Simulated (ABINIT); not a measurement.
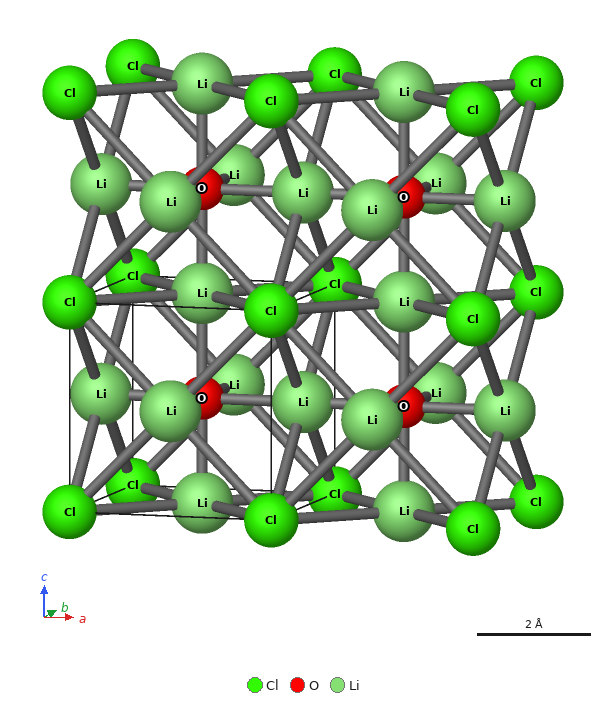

Figure 1. The structure as given in the input (ball-and-stick view of the cell of the calculation, repeated 2 × 1 × 2, seen slightly off an axis). An atom can appear more than once, as a periodic image.

**Run report: Li3ClO, Bethe–Salpeter calculation (part 1 of 2)**

Li3ClO (Pm-3m, 5 atoms in the cell), computed with Kohn-Sham DFT of a periodic cell, LDA, PseudoDojo NC SR LDA v0.4.1 standard, BSE, no spin polarisation (ABINIT 10.8.3).

The structure derives from a Materials Project entry.

**Log**
```
.Version 10.8.3 of ABINIT
 DATASET    1 : space group Pm -3 m (#221); Bravais cP (primitive cubic)
================================================================================
 Values of the parameters that define the memory need for DATASET  1.
     intxc =       0    ionmov =       0      iscf =       7    lmnmax =       6
     lnmax =       6     mgfft =      45  mpssoang =       3    mqgrid =    3001
     natom =       5  nloc_mem =       1    nspden =       1   nspinor =       1
    nsppol =       1      nsym =      48    n1xccc =    2501    ntypat =       3
    occopt =       1   xclevel =       1
       mpw =        4713          nfft =       91125          nkpt =          10
================================================================================
================================================================================

 DATASET    2 : space group Pm -3 m (#221); Bravais cP (primitive cubic)
================================================================================
 Values of the parameters that define the memory need for DATASET  2.
     intxc =       0    ionmov =       0      iscf =      -2    lmnmax =       6
     lnmax =       6     mgfft =      45  mpssoang =       3    mqgrid =    3001
     natom =       5  nloc_mem =       1    nspden =       1   nspinor =       1
    nsppol =       1      nsym =      48    n1xccc =    2501    ntypat =       3
    occopt =       1   xclevel =       1
       mpw =        4713          nfft =       91125          nkpt =          64
================================================================================
================================================================================

 DATASET    3 : space group Pm -3 m (#221); Bravais cP (primitive cubic)
================================================================================
 Values of the parameters that define the memory need for DATASET  3.
     intxc =       0    ionmov =       0      iscf =       7    lmnmax =       6
     lnmax =       6     mgfft =      36  mpssoang =       3    mqgrid =    3001
     natom =       5  nloc_mem =       1    nspden =       1   nspinor =       1
    nsppol =       1      nsym =      48    n1xccc =    2501    ntypat =       3
    occopt =       1   xclevel =       1
       mpw =        2205          nfft =       46656          nkpt =          64
================================================================================
================================================================================

--------------------------------------------------------------------------------
------------- Echo of variables that govern the present computation ------------
--------------------------------------------------------------------------------
 -outvars: echo values of preprocessed input variables --------
            acell      7.1225232915E+00  7.1225232915E+00  7.1225232915E+00 Bohr
              amu      3.54527000E+01  1.59994000E+01  6.94100000E+00
     bs_algorithm1          2
     bs_algorithm2          2
     bs_algorithm3          1
  bs_coulomb_term1         11
  bs_coulomb_term2         11
  bs_coulomb_term3         20
     bs_freq_mesh1     0.00000000E+00  0.00000000E+00  3.67493222E-04 Hartree
     bs_freq_mesh2     0.00000000E+00  0.00000000E+00  3.67493222E-04 Hartree
     bs_freq_mesh3     0.00000000E+00  5.14490510E-01  1.83746611E-03 Hartree
        bs_loband1          0
        bs_loband2          0
        bs_loband3          9
          chkprim           0
      chksymbreak           0
      chksymtnons           0
           diemac      6.00000000E+00
             ecut1     4.20000000E+01 Hartree
             ecut2     4.20000000E+01 Hartree
             ecut3     2.50000000E+01 Hartree
          ecuteps1     0.00000000E+00 Hartree
          ecuteps2     0.00000000E+00 Hartree
          ecuteps3     3.00000000E+00 Hartree
           ecutsm      5.00000000E-01 Hartree
          ecutwfn1     0.00000000E+00 Hartree
          ecutwfn2     0.00000000E+00 Hartree
          ecutwfn3     2.50000000E+01 Hartree
           getden1          0
           getden2          1
           getden3          1
           getwfk1          0
           getwfk2          0
           getwfk3          2
             iscf1          7
             iscf2         -2
             iscf3          7
              ixc           7
           jdtset        1    2    3
                       outvar_i_n : Printing only first  50 k-points.
         kptrlatt        4    0    0      0    4    0      0    0    4
          kptrlen      2.84900932E+01
       mdf_epsinf1     0.00000000E+00
       mdf_epsinf2     0.00000000E+00
       mdf_epsinf3     3.28000000E+00
            natom           5
            nband1         11
            nband2         20
            nband3         14
           nbdbuf1          0
           nbdbuf2          4
           nbdbuf3          0
           ndtset           3
            ngfft1         45      45      45
            ngfft2         45      45      45
            ngfft3         36      36      36
             nkpt1         10
             nkpt2         64
             nkpt3         64
           npweps1          0
           npweps2          0
           npweps3         81
            nstep1         80
            nstep2        120
            nstep3         80
             nsym          48
           ntypat           3
        optdriver1          0
        optdriver2          0
        optdriver3         99
           prtden1          1
           prtden2          0
           prtden3          1
        prtebands           0
           prteig           0
            prtwf1          0
            prtwf2          1
            prtwf3          1
           shiftk1     0.00000000E+00  0.00000000E+00  0.00000000E+00
           shiftk2     1.10000000E-01  2.10000000E-01  3.10000000E-01
           shiftk3     1.10000000E-01  2.10000000E-01  3.10000000E-01
          spgroup         221
           tolsym      1.00000000E-06
           tolvrs1     1.00000000E-12
           tolvrs2     0.00000000E+00
           tolvrs3     0.00000000E+00
           tolwfr1     0.00000000E+00
           tolwfr2     1.00000000E-12
           tolwfr3     0.00000000E+00
            typat      1  2  3  3  3
                       outvars : Printing only first  50 k-points.
           xangst      0.0000000000E+00  0.0000000000E+00  0.0000000000E+00
                       1.8845385037E+00  1.8845385037E+00  1.8845385037E+00
                       1.8845385037E+00  1.8845385037E+00  0.0000000000E+00
                       1.8845385037E+00  0.0000000000E+00  1.8845385037E+00
                       0.0000000000E+00  1.8845385037E+00  1.8845385037E+00
            xcart      0.0000000000E+00  0.0000000000E+00  0.0000000000E+00
                       3.5612616458E+00  3.5612616458E+00  3.5612616458E+00
                       3.5612616458E+00  3.5612616458E+00  0.0000000000E+00
                       3.5612616458E+00  0.0000000000E+00  3.5612616458E+00
                       0.0000000000E+00  3.5612616458E+00  3.5612616458E+00
             xred      0.0000000000E+00  0.0000000000E+00  0.0000000000E+00
                       5.0000000000E-01  5.0000000000E-01  5.0000000000E-01
                       5.0000000000E-01  5.0000000000E-01  0.0000000000E+00
                       5.0000000000E-01  0.0000000000E+00  5.0000000000E-01
                       0.0000000000E+00  5.0000000000E-01  5.0000000000E-01
             zcut1     3.67493260E-03 Hartree
             zcut2     3.67493260E-03 Hartree
             zcut3     5.51239833E-03 Hartree
            znucl       17.00000    8.00000    3.00000

================================================================================

 chkinp: Checking input parameters for consistency, jdtset=   1.

 chkinp: Checking input parameters for consistency, jdtset=   2.

 chkinp: Checking input parameters for consistency, jdtset=   3.

================================================================================
== DATASET  1 ==================================================================

--- !DatasetInfo
iteration_state: {dtset: 1, }
dimensions: {natom: 5, nkpt: 10, mband: 11, nsppol: 1, nspinor: 1, nspden: 1, mpw: 4713, }
cutoff_energies: {ecut:  42.0, pawecutdg:  -1.0, }
electrons: {nelect:   2.20000000E+01, charge:   0.00000000E+00, occopt:   1.00000000E+00, tsmear:   1.00000000E-02, }
meta: {optdriver: 0, ionmov: 0, optcell: 0, iscf: 7, paral_kgb: 0, }
...

 Exchange-correlation functional for the present dataset will be:
  LDA: Perdew-Wang 92 LSD fit to Ceperley-Alder data - ixc=7
  J.P.Perdew and Y.Wang, PRB 45, 13244 (1992)

 Real(R)+Recip(G) space primitive vectors, cartesian coordinates (Bohr,Bohr^-1):
 R(1)=  7.1225233  0.0000000  0.0000000  G(1)=  0.1403997  0.0000000  0.0000000
 R(2)=  0.0000000  7.1225233  0.0000000  G(2)=  0.0000000  0.1403997  0.0000000
 R(3)=  0.0000000  0.0000000  7.1225233  G(3)=  0.0000000  0.0000000  0.1403997
 Unit cell volume ucvol=  3.6132801E+02 bohr^3
 Angles (23,13,12)=  9.00000000E+01  9.00000000E+01  9.00000000E+01 degrees

 getcut: wavevector=  0.0000  0.0000  0.0000  ngfft=  45  45  45
         ecut(hartree)=     42.000   => boxcut(ratio)=   2.11753

--- Pseudopotential description ------------------------------------------------
- pspini: atom type   1  psp file is ./Cl.upf
  17.00000   7.00000  180309                  znucl, zion, pspdat
12 -1012 2 -1 1016                            pspcod,pspxc,lmax,lloc,mmax
     nproj     2     2     2

- pspini: atom type   2  psp file is ./O.upf
   8.00000   6.00000  201201                  znucl, zion, pspdat
12 -1012 2 -1 926                             pspcod,pspxc,lmax,lloc,mmax
     nproj     2     2     1

- pspini: atom type   3  psp file is ./Li.upf
   3.00000   3.00000  180309                  znucl, zion, pspdat
12 -1012 1 -1 1944                            pspcod,pspxc,lmax,lloc,mmax
     nproj     2     2     0

   5.06068607E+02                                ecore*ucvol(ha*bohr**3)
--------------------------------------------------------------------------------

================================================================================

--- !BeginCycle
iteration_state: {dtset: 1, }
solver: {iscf: 7, nstep: 80, nline: 4, wfoptalg: 0, }
tolerances: {tolvrs: 1.00E-12, }
...

     iter   Etot(hartree)      deltaE(h)  residm     vres2
 ETOT  1  -54.213491931981    -5.421E+01 2.160E-01 1.560E+03
 ETOT  2  -54.148930709437     6.456E-02 5.320E-02 1.671E+03
 ETOT  3  -54.493767919790    -3.448E-01 3.102E-03 2.153E+02
 ETOT  4  -54.525594810132    -3.183E-02 1.270E-03 1.076E+01
 ETOT  5  -54.527371686611    -1.777E-03 2.591E-05 7.018E-01
 ETOT  6  -54.527500180323    -1.285E-04 8.108E-07 6.997E-02
 ETOT  7  -54.527510414825    -1.023E-05 5.338E-07 4.925E-03
 ETOT  8  -54.527511255143    -8.403E-07 2.652E-08 6.582E-05
 ETOT  9  -54.527511262481    -7.338E-09 7.760E-10 8.001E-06
 ETOT 10  -54.527511263739    -1.258E-09 4.307E-11 3.172E-09
 ETOT 11  -54.527511263738     1.165E-12 8.785E-14 1.108E-09
 ETOT 12  -54.527511263737     1.542E-12 5.131E-15 5.561E-11
 ETOT 13  -54.527511263740    -3.475E-12 2.149E-16 1.398E-14

 At SCF step   13       vres2   =  1.40E-14 < tolvrs=  1.00E-12 =>converged.

 Cartesian components of stress tensor (hartree/bohr^3)
  sigma(1 1)= -4.01577623E-07  sigma(3 2)=  0.00000000E+00
  sigma(2 2)= -4.01577623E-07  sigma(3 1)=  0.00000000E+00
  sigma(3 3)= -4.01577623E-07  sigma(2 1)=  0.00000000E+00

--- !ResultsGS
iteration_state: {dtset: 1, }
comment   : Summary of ground state results
lattice_vectors:
- [  7.1225233,   0.0000000,   0.0000000, ]
- [  0.0000000,   7.1225233,   0.0000000, ]
- [  0.0000000,   0.0000000,   7.1225233, ]
lattice_lengths: [   7.12252,    7.12252,    7.12252, ]
lattice_angles: [ 90.000,  90.000,  90.000, ] # degrees, (23, 13, 12)
lattice_volume:   3.6132801E+02
convergence: {deltae: -3.475E-12, res2:  1.398E-14, residm:  2.149E-16, diffor: null, }
etotal    :  -5.45275113E+01
entropy   :   0.00000000E+00
fermie    :   6.57599758E-02
cartesian_stress_tensor: # hartree/bohr^3
- [ -4.01577623E-07,   0.00000000E+00,   0.00000000E+00, ]
- [  0.00000000E+00,  -4.01577623E-07,   0.00000000E+00, ]
- [  0.00000000E+00,   0.00000000E+00,  -4.01577623E-07, ]
pressure_GPa:   1.1815E-02
xred      :
- [  0.0000E+00,   0.0000E+00,   0.0000E+00, Cl]
- [  5.0000E-01,   5.0000E-01,   5.0000E-01,  O]
- [  5.0000E-01,   5.0000E-01,   0.0000E+00, Li]
- [  5.0000E-01,   0.0000E+00,   5.0000E-01, Li]
- [  0.0000E+00,   5.0000E-01,   5.0000E-01, Li]
cartesian_forces: # hartree/bohr
- [ -0.00000000E+00,  -0.00000000E+00,  -0.00000000E+00, ]
- [ -0.00000000E+00,  -0.00000000E+00,  -0.00000000E+00, ]
- [ -0.00000000E+00,  -0.00000000E+00,  -0.00000000E+00, ]
- [ -0.00000000E+00,  -0.00000000E+00,  -0.00000000E+00, ]
- [ -0.00000000E+00,  -0.00000000E+00,  -0.00000000E+00, ]
force_length_stats: {min:   0.00000000E+00, max:   0.00000000E+00, mean:   0.00000000E+00, }
...

 Integrated electronic density in atomic spheres:
 ------------------------------------------------
 Atom  Sphere_radius  Integrated_density
    1        2.00000          5.06531979
    2        2.00000          6.23163116
    3        2.00000          2.40145499
    4        2.00000          2.40145499
    5        2.00000          2.40145499
================================================================================

 ----iterations are completed or convergence reached----

 Mean square residual over all n,k,spin=   41.094E-18; max=  21.486E-17
 reduced coordinates (array xred) for    5 atoms
       0.000000000000      0.000000000000      0.000000000000
       0.500000000000      0.500000000000      0.500000000000
       0.500000000000      0.500000000000      0.000000000000
       0.500000000000      0.000000000000      0.500000000000
       0.000000000000      0.500000000000      0.500000000000
 rms dE/dt=  0.0000E+00; max dE/dt=  0.0000E+00; dE/dt below (all hartree)
    1       0.000000000000      0.000000000000      0.000000000000
    2       0.000000000000      0.000000000000      0.000000000000
    3       0.000000000000      0.000000000000      0.000000000000
    4       0.000000000000      0.000000000000      0.000000000000
    5       0.000000000000      0.000000000000      0.000000000000

 cartesian coordinates (angstrom) at end:
    1      0.00000000000000     0.00000000000000     0.00000000000000
    2      1.88453850371532     1.88453850371532     1.88453850371532
    3      1.88453850371532     1.88453850371532     0.00000000000000
    4      1.88453850371532     0.00000000000000     1.88453850371532
    5      0.00000000000000     1.88453850371532     1.88453850371532

 cartesian forces (hartree/bohr) at end:
    1     -0.00000000000000    -0.00000000000000    -0.00000000000000
    2     -0.00000000000000    -0.00000000000000    -0.00000000000000
    3     -0.00000000000000    -0.00000000000000    -0.00000000000000
    4     -0.00000000000000    -0.00000000000000    -0.00000000000000
    5     -0.00000000000000    -0.00000000000000    -0.00000000000000
 frms,max,avg= 0.0000000E+00 0.0000000E+00   0.000E+00  0.000E+00  0.000E+00 h/b
```

Command: `abinit run.abi > log 2>&1`.
